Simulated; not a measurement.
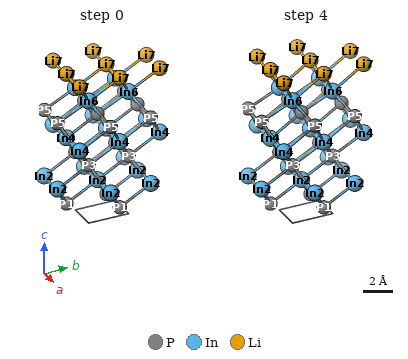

The structure of a slab of composition LiIn₃P₃ (cut from the Fm-3m phase) before (left) and after (right) a constrained relaxation, at one scale.

Style: ball-and-stick. Shown: the cell of the calculation, outlined in the plane, without the vacuum, slightly off an axis.

Case: Li put at a hollow In-In-In site. The slab is the (1 1 1) face of InP with Li on it. 3 atoms are held fixed.

Computed with DFT PBEsol, scalar-relativistic, plane waves, PAW. Set-up: plane-wave cutoff 420 eV; k-point mesh 9 × 9 × 1; occupations gaussian; smearing width 0.1 eV; no spin polarisation; dipole correction; atoms relaxed in a fixed cell; force threshold 0.03 eV/Å; at most 70 steps.

What changed between the two?

Answer. After 4 geometry steps the energy has fallen by 88.1 meV per cell of the calculation. Largest force component left free by the constraints: 0.56 eV/Å at the start, 0.0095 eV/Å at the end. The atom that moves furthest is Li7 (0.29 Å along the normal (+c)). By element the largest moves are Li 0.29 Å, P 0.10 Å, In 0.05 Å. The lattice vectors keep their values. Some distances before and after: In6–Li7 2.709 → 2.866 Å, In4–P5 2.736 → 2.824 Å, P5–In6 2.664 → 2.622 Å, P3–In4 2.726 → 2.700 Å. Among the angles between lasting bonds that change: In6–Li7–In6 90.9° → 84.7°, Li7–In6–Li7 90.9° → 84.7°, P5–In6–Li7 178.6° → 172.8°.

Limits of the set-up: the periodic images lie only 3.9 Å apart, so the values are limited by the cell's size.

The PBEsol relaxation behind this (7 atoms in its input) took 24 s (wall time) on 2 threads of Intel Xeon 6975P-C (Granite Rapids), with a peak memory of 0.62 GiB. Command: `dft run input.yaml --threads 2 --pin off --max-ram 5120MiB --backend cpu --events-out ev --progress --plain --runs-dir out`. The host was shared with other jobs. The program was a development build.
